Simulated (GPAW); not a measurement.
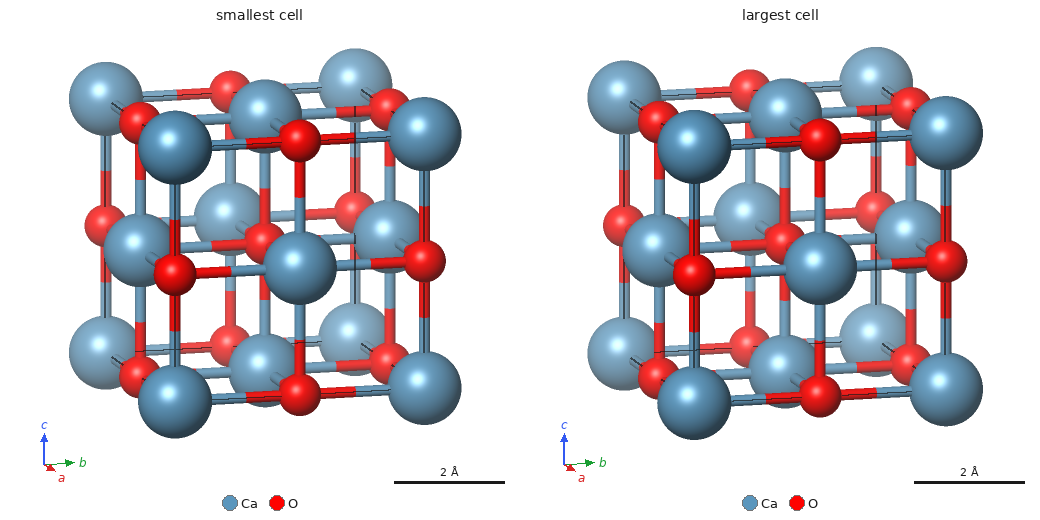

CaO, rock salt (NaCl type), space group Fm-3m (No. 225), relaxed (cell and atoms, zero pressure) with five choices of dispersion term on top of PBEsol; the smallest and the largest of the relaxed conventional cells are drawn to one scale (sticks follow a distance rule). The start was a structure listed in the Materials Project.

Alike in all runs: GPAW 26.7.0; functional PBEsol; potentials PAW data sets generated in the run's folder for this functional; cutoff 800 eV; k mesh 10 × 10 × 10 on the run's cell of 2 atoms; occupations fermi-dirac, width 0.05 eV; no spin polarisation; no spin-orbit coupling.

| level | volume (Å³/atom) | a (Å) | gap (eV) |
| --- | --- | --- | --- |
| D4 | ? | ? | ? |
| D3(BJ) | 13.25 | 4.733 | 3.57 |
| D3 | 13.36 | 4.746 | 3.58 |
| none | 13.62 | 4.777 | 3.58 |
| D3(BJ)-ATM | 13.27 | 4.735 | 3.57 |

> What does D4 give?

Volume 13.47 Å³/atom; a 4.759 Å; gap 3.58 eV. That is between D3 and none in volume.

> Order the levels by the relaxed volume, smallest first.

D3(BJ) (13.25 Å³/atom), D3(BJ)-ATM (13.27 Å³/atom), D3 (13.36 Å³/atom), D4 (13.47 Å³/atom), none (13.62 Å³/atom). Rows within a few tenths of a per cent can't be told apart.

Gaps are the least found among the computed k-points, which can miss the band edges.

Caveat: the grids may change between steps.

Cost: 5 timed runs behind this (inputs of 2 atoms) needed 48 s to 1.7 min of wall time each (median 52 s), on one thread of Arm Neoverse V2. Of these: PBEsol cell relaxation, 48 s; PBEsol+D3 cell relaxation, 49 s; PBEsol+D3(BJ) cell relaxation, 64 s; PBEsol+D4 cell relaxation, 1.7 min. Each time covers all that its run computed. The hosts were shared with other jobs.
